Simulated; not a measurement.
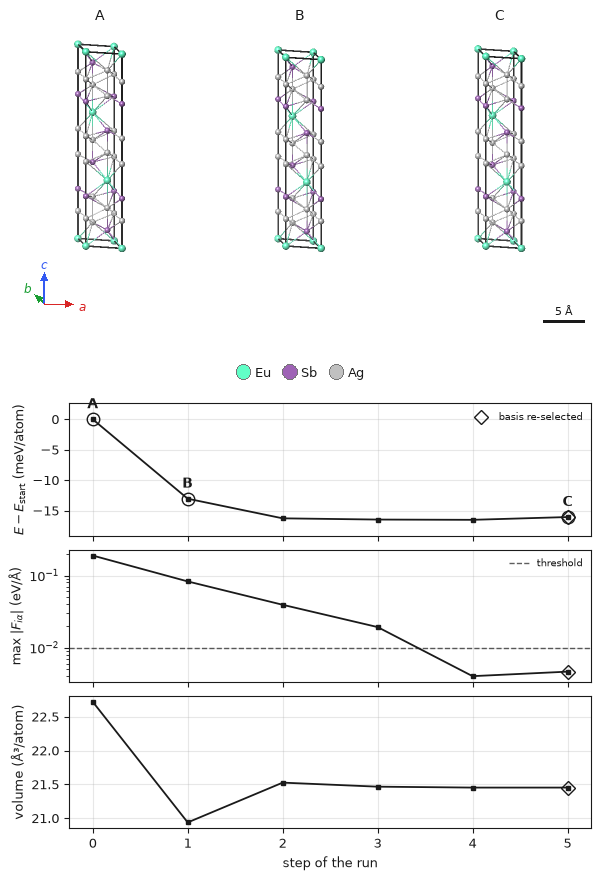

Frames of a relaxation of solid EuAg₄Sb₂ (set up in R-3m), marked on the history of the run. A ball-and-stick model of the conventional cell (3 times the calculation's cell), seen slightly off an axis. Lengths and directions refer to the drawn axes.

The run lets cell and atoms move.

Level of theory: Kohn-Sham DFT of a periodic cell, PBEsol, built-in PAW.

Input file:
```yaml
crystal:
  lattice:
    - [2.36195, 1.3636724683, 8.2296666667]
    - [-2.36195, 1.3636724683, 8.2296666667]
    - [0.0, -2.7273449366, 8.2296666667]
  atoms:
    - { symbol: Eu, position: [0.0, 0.0, 0.0], spin: 7.0 }
    - { symbol: Sb, position: [0.74366, 0.74366, 0.74366] }
    - { symbol: Sb, position: [0.25634, 0.25634, 0.25634] }
    - { symbol: Ag, position: [0.56589, 0.56589, 0.56589] }
    - { symbol: Ag, position: [0.43411, 0.43411, 0.43411] }
    - { symbol: Ag, position: [0.85804, 0.85804, 0.85804] }
    - { symbol: Ag, position: [0.14196, 0.14196, 0.14196] }
hamiltonian:
  xc: pbesol
  pseudopotentials: { kind: paw }
magnetization:
  spin_polarized: true
kpoints:
  mp_grid: { grid: [7, 7, 7] }
scf:
  occupations: { method: fermi_dirac, width: 0.05 }
output:
  forces: true
  stress: true
  eigenvalues: true
relax:
  f_tol: 0.01
  max_steps: 40
  cell: { stress_tol: 0.05 }
```

Run as
```bash
dft run input.yaml --threads 4 --pin off --max-ram 11264MiB --backend cpu --events-out ev --progress --plain --runs-dir out
```

### What happens along the run?

Over 4 accepted moves (5 points after the start) the energy falls by 16.0 meV per atom. The largest force component goes from 0.19 to 0.0046 eV/Å. The pressure goes from −2.95 to 0.04 GPa. The SCF was repeated once at an unchanged geometry on a basis and grid sized afresh for the cell, which shifted the energy by 0.5 meV per atom at most. The largest moves relative to the cell, 0.10 Å, are those of Sb atoms. Largest moves by element: Sb 0.10 Å, Ag 0.05 Å. Eu stays in place. The volume changes by −5.6 %, with a = b 4.724 → 4.646 Å (−1.6 %), c 24.689 → 24.096 Å (−2.4 %). Near-neighbour distances that change, for instance: Ag–Ag 3.254 → 3.106 Å, Eu–Sb 3.324 → 3.204 Å, Ag–Ag 2.988 → 2.896 Å, Ag–Eu 3.692 → 3.642 Å. The space group stays R-3m (No. 166). Cost: 3 min on 4 threads of Arm Neoverse V2, on a shared host, peak memory 1.1 GiB. Energy changes below include the shifts from bases selected anew. From step 0 to 1: Sb atoms move most (0.10 Å), volume −7.8 %, energy −13.0 meV per atom. From step 1 to 5: Ag atoms move most (0.02 Å), volume +2.5 %, energy −3.0 meV per atom.

Limits of the set-up: 4f states are treated without a Hubbard U.
